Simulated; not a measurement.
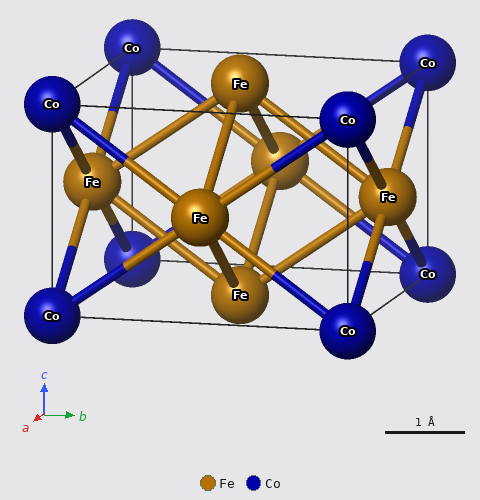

Lattice vibrations of a crystal of Fe$_{3}$Co, space group P4/mmm (No. 123), at the zone centre. Style: ball-and-stick. Shown: the cell of the calculation, slightly off an axis.

Method: DFT LDA, scalar-relativistic, plane waves, PAW. Settings: plane-wave cutoff 420 eV; k-point mesh 12 × 12 × 16; occupations gaussian; smearing width 0.2 eV; collinear spin.

The frequencies depend somewhat on the k-mesh and the smearing.

> List the optical modes.

The calculation's cell holds 4 atoms, so there are 9 optical modes, in 6 levels. The optical modes span 3E_u + 2A₂u + B₂u. No level is unstable.

```tsv
level	symmetry	frequency (cm⁻¹)	activity
1	E_u	180	infrared-active
2	A₂u	205	infrared-active
3	B₂u	207	silent
4	E_u	270	infrared-active
5	A₂u	277	infrared-active
6	E_u	336	infrared-active
```

In this calculation the crystal has no gap, so free carriers would screen its infrared response.

The displacement patterns (one member of each degenerate set):

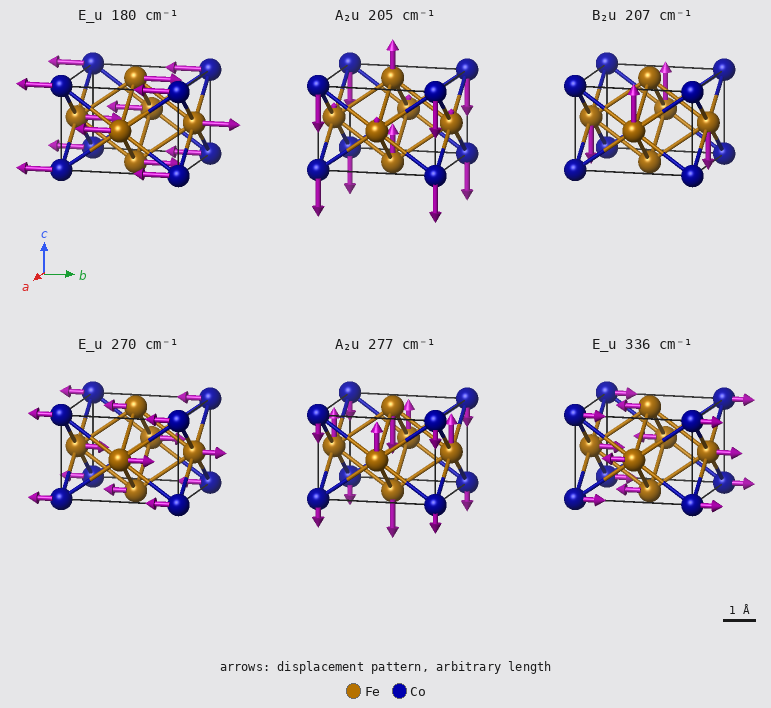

The LDA phonon run behind this took 27 min of wall time on 2 threads of Intel Xeon at 2.5 GHz (Skylake/Cascade Lake), with a peak memory of 3.8 GiB. Command: `dft run input.yaml --threads 2 --pin off --max-ram 6144MiB --backend cpu --events-out ev --progress --plain --runs-dir out`. The host was shared, and the program was a development build.
